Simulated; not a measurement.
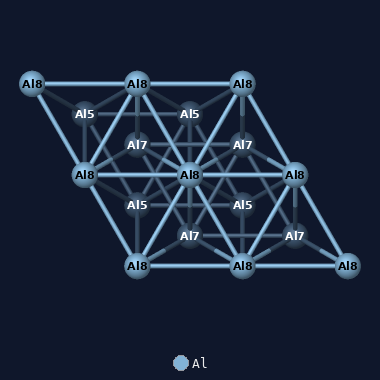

The system is Si on an Al(001) slab cut from the P6_3/mmc phase, its upper half relaxed before the scan (8 atoms of substrate and one adsorbate in a 1 × 1 cell); the picture shows it without the atoms that are moved over the map. Si is moved over the surface cell; relaxed at each place: the height of the adsorbate's atoms; substrate rigid; the origin of the map has the adsorbate above Al8. Places are given modulo a cell vector. The map is drawn in real space over the plane of the surface. Grid: 6 × 6 points; 10 points were computed and 26 follow by symmetry. Energies: meV, counted from the lowest grid point. With one adsorbate in each 1 × 1 cell, its nearest image is 2.8 Å away, so neighbouring adsorbates interact. These are results of DFT LDA, scalar-relativistic, plane waves, PAW, not measurements. Settings: cutoff 420 eV, k-mesh 12×12×1, gaussian smearing 0.1 eV, no spin polarisation.

Range: position of Si9 along the first surface vector from 0.000 to 0.833; position of Si9 along the second surface vector from 0.000 to 0.833.

What landscape does the calculation give?

The lowest grid point is at a threefold hollow, (2/6, 4/6) of the cell vectors. A higher local minimum lies near a threefold hollow over a second-layer Al atom, (4/6, 2/6) of the cell vectors (61 meV above the lowest at that grid point). The highest grid point, the top site over a surface Al atom, (0/6, 0/6) of the cell vectors, lies 197 meV above the lowest. On the interpolated surface the easiest way out of the lowest well to the well at a threefold hollow over a second-layer Al atom, (4/6, 2/6) of the cell vectors passes a barrier of about 74 meV. At the lowest point the adsorbate has 3 Al at 2.71 Å as nearest neighbours, at the highest 1 Al at 2.51 Å. Its relaxed height above the top atom is 2.17 Å at the lowest and 2.51 Å at the highest point.

```
second ↓, first →  0/6  1/6  2/6  3/6  4/6  5/6
              5/6  175  126   50   50  126  175
              4/6  114   50    0   50  114  140
              3/6   65   50   50   65   86   86
              2/6  114  126  114   86   61   86
              1/6  175  175  140   86   86  140
              0/6  197  175  114   65  114  175
```

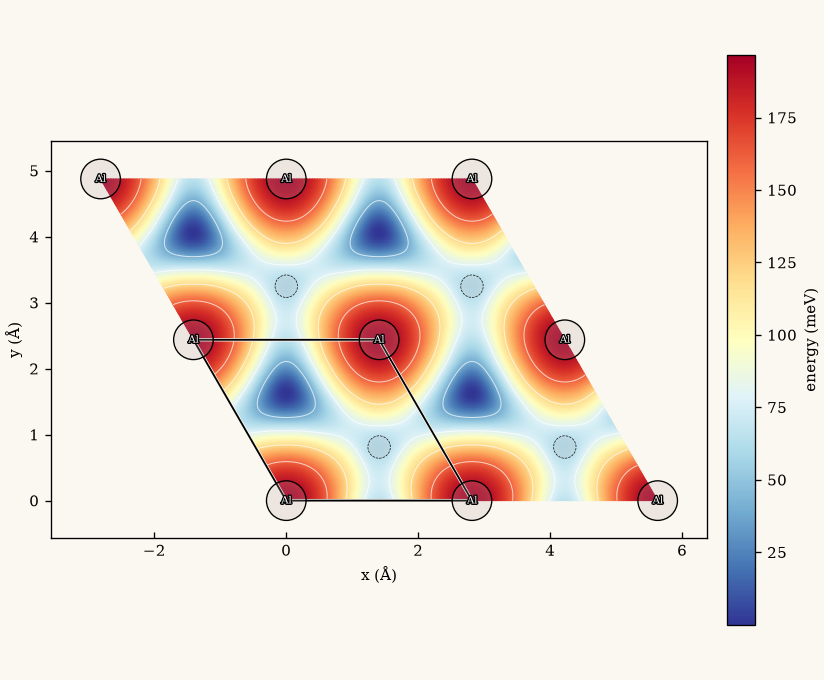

In the figure: a smooth colour map with a few white contour lines, labelled circles for the atoms of the top layer and small ones for the second layer, the outline of one cell of the 2 × 2 shown. Between grid points the surface is interpolated.

Time for the 10 points that were run: 13 min on 1 thread of AMD EPYC 7R43 64-Core Processor (Zen 3), with other jobs on the host.

PAW datasets: the set soft_1.
